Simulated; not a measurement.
MgTl: several calculations on one system

**1. Relaxation**

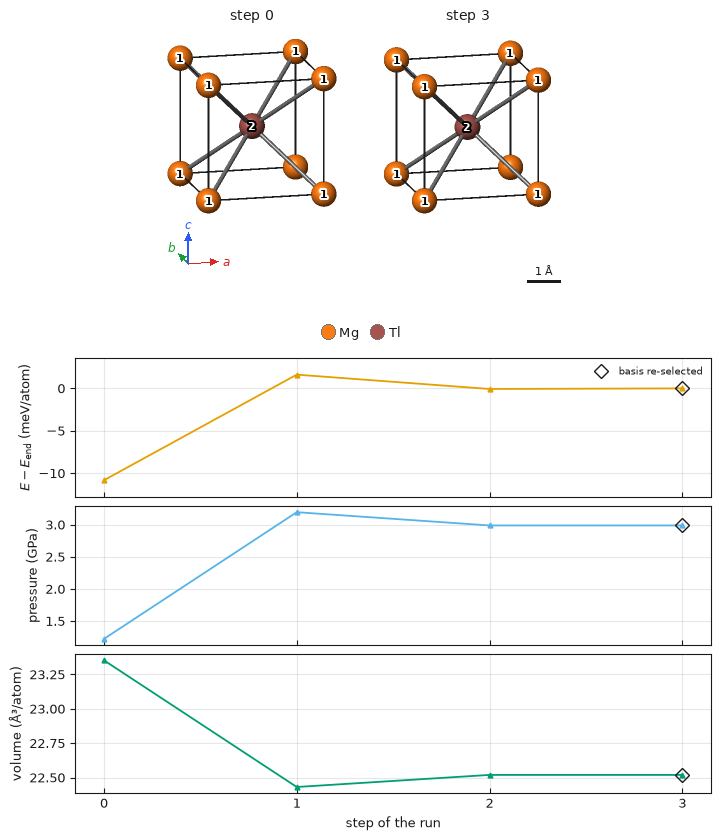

First and last geometry of a relaxation of crystalline MgTl (set up in Pm-3m), with the history of the run. The picture is a ball-and-stick view of the cell of the calculation, seen slightly off an axis.

Case: relaxed at 3 GPa.

Computed with DFT r2SCAN, scalar-relativistic, plane waves, PAW. Set-up: plane-wave cutoff 500 eV; k-point mesh 12 × 12 × 12; occupations gaussian; smearing width 0.1 eV; target pressure 3 GPa; no spin polarisation; cell and atoms relaxed; force threshold 0.008 eV/Å; at most 50 steps.

Question: Did the run converge, and what did it change?

Answer: It converged. After 2 accepted moves (3 points after the start) the energy has risen by 10.8 meV per atom. With the target pressure of 3 GPa, the enthalpy E + pV changes by −4.8 meV per atom. All forces vanish by symmetry, so only the cell relaxes. The pressure goes from 1.22 to 2.99 GPa. At 1 point the geometry stayed and the basis and grid were re-selected for the new cell (energy shift of 0.1 meV per atom at most each time). The atoms keep their places relative to the cell (all moves are under 0.005 Å). The volume changes by −3.6 %, with a = b = c 3.601 → 3.558 Å (−1.2 %). Near-neighbour distances that change, for instance: Mg1–Tl2 3.119 → 3.081 Å. The space group stays Pm-3m (No. 221). The run took 29 s on 1 thread of Arm Neoverse V2 (shared host), peak memory 0.45 GiB.

**2. Relaxation**

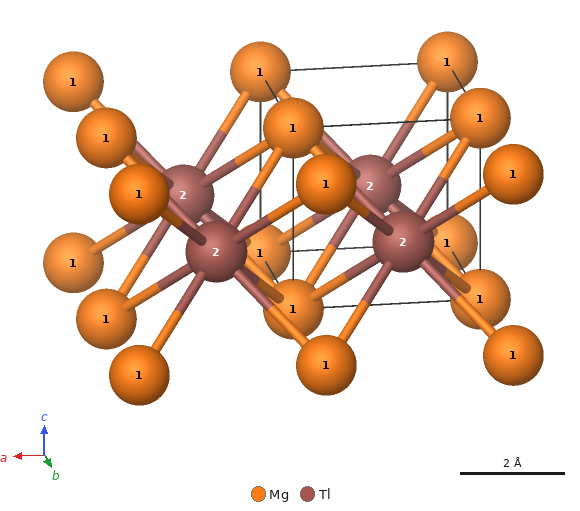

This is the input geometry for a relaxation of crystalline MgTl (set up in Pm-3m). A ball-and-stick model of the cell of the calculation, repeated 2 × 2 × 1 with one cell outlined, seen from a free direction.

Case: relaxed at -3 GPa.

Computed with DFT r2SCAN, scalar-relativistic, plane waves, PAW.

Input
```yaml
crystal:
  lattice:
    - [3.6698881866, 0.0, 0.0]
    - [0.0, 3.6698881866, 0.0]
    - [0.0, 0.0, 3.6698881866]
  atoms:
    - { symbol: Mg, position: [0.0, 0.0, 0.0] }
    - { symbol: Tl, position: [0.5, 0.5, 0.5] }
basis:
  ecutwfc: 500
kpoints:
  mp_grid: { grid: [12, 12, 12] }
hamiltonian:
  xc: r2scan
scf:
  occupations: { method: gaussian, width: 0.1 }
output:
  forces: true
  stress: true
  eigenvalues: true
relax:
  adjacent_minimum: "off"
  f_tol: 0.008
  max_steps: 50
  cell: { stress_tol: 0.08, p_target: -3.0 }
```

Command:
```bash
dft run input.yaml --threads 1 --pin off --max-ram 2560MiB --backend cpu --events-out ev --progress --plain --runs-dir out
```

Q: Predict the outcome.

A: The atoms keep their places relative to the cell (all moves are under 0.005 Å). The drawn cell changes as follows: a = b = c 3.670 → 3.751 Å (+2.2 %); the volume changes by +6.8 %. Some distances before and after: Mg1–Tl2 3.178 → 3.249 Å. The space group stays Pm-3m (No. 221). After 2 accepted moves (3 points after the start) the energy has risen by 42.7 meV per cell of the calculation. With the target pressure of -3 GPa, the enthalpy E + pV changes by −20.4 meV per cell of the calculation. All forces vanish by symmetry, so only the cell relaxes. The pressure goes from −1.01 to −2.92 GPa. The SCF was repeated once at an unchanged geometry on a basis and grid sized afresh for the cell, which shifted the energy by 0.3 meV per cell of the calculation at most. Cost: 33 s on 1 thread of Arm Neoverse V2 (shared host), peak memory 0.49 GiB.

The end point in the same view:

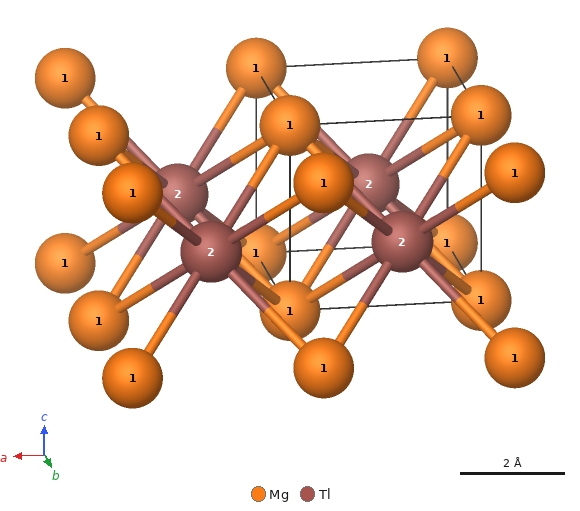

**3. A change**

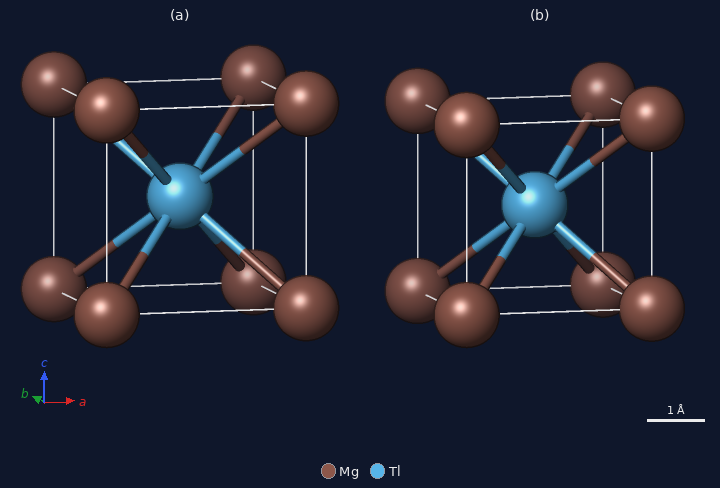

Left: crystalline MgTl (set up in Pm-3m). Right: the same structure after one change, at the same scale. The picture is a ball-and-stick view of the cell of the calculation, seen slightly off an axis.

All numbers below come from DFT r2SCAN, scalar-relativistic, plane waves, PAW. Set-up: plane-wave cutoff 500 eV; k-point mesh 12 × 12 × 12; occupations gaussian; smearing width 0.1 eV; no spin polarisation.

The crystal is put under a hydrostatic pressure of 15 GPa. Cell and atoms are relaxed at that pressure.

> And its effect?

Cell: a = b = c 3.635 → 3.375 Å (−7.1 %). Volume −19.9 %. No atom moves by more than 0.005 Å relative to the cell. Near-neighbour distances before and after: Mg–Tl 3.148 → 2.923 Å. The space group stays Pm-3m (No. 221). It costs 181 meV per atom. Pressure: 0.0 GPa before, 15.0 GPa after.

**4. Series**

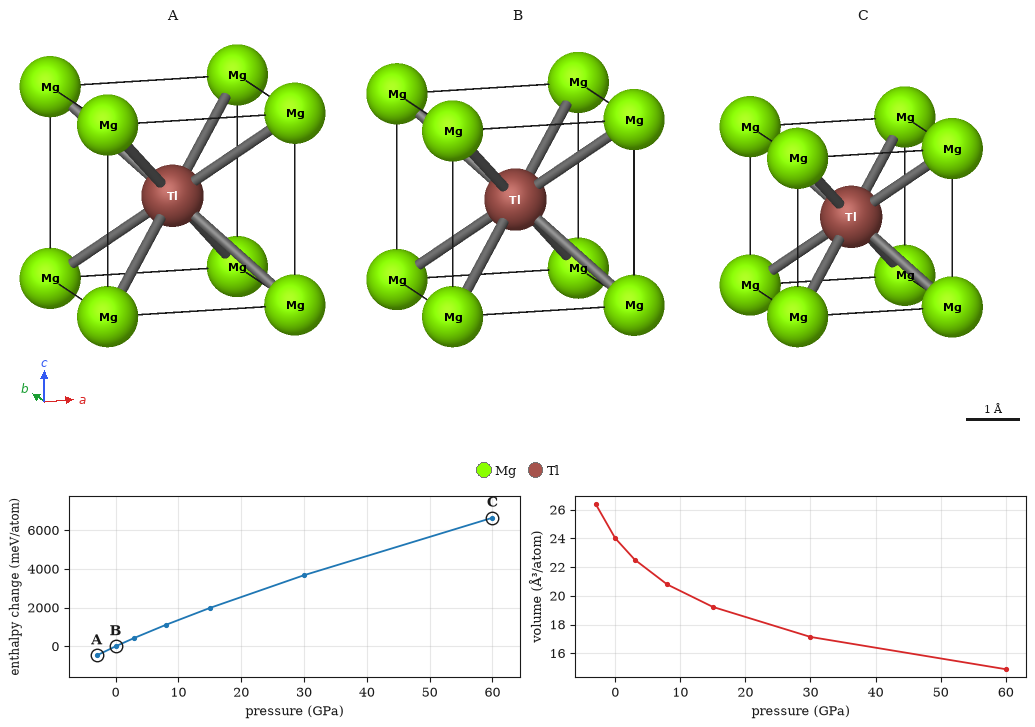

Members of a series of calculations on solid MgTl (set up in Pm-3m), marked on the first curve. A ball-and-stick model of the cell of the calculation, seen slightly off an axis.

Method: DFT r2SCAN, scalar-relativistic, plane waves, PAW. Settings: plane-wave cutoff 500 eV; occupations gaussian; smearing width 0.1 eV; no spin polarisation. The k-mesh is chosen for each cell (12×12×12, 14×14×14).

Question: How does the crystal respond to pressure?

Answer: The structure is relaxed at several pressures. A (pressure −3.0 GPa): enthalpy change −471 meV/atom, volume 26.40 Å³ per atom. B (pressure 0.0 GPa): enthalpy change 0.0 meV/atom, volume 24.02 Å³ per atom. C (pressure 60.0 GPa): enthalpy change 6642 meV/atom, volume 14.88 Å³ per atom. The rest compares A with C. The drawn cell changes as follows: a = b = c 3.751 → 3.099 Å (−17.4 %); the volume changes by −43.6 %. Some distances before and after: Mg–Tl 3.249 → 2.684 Å.
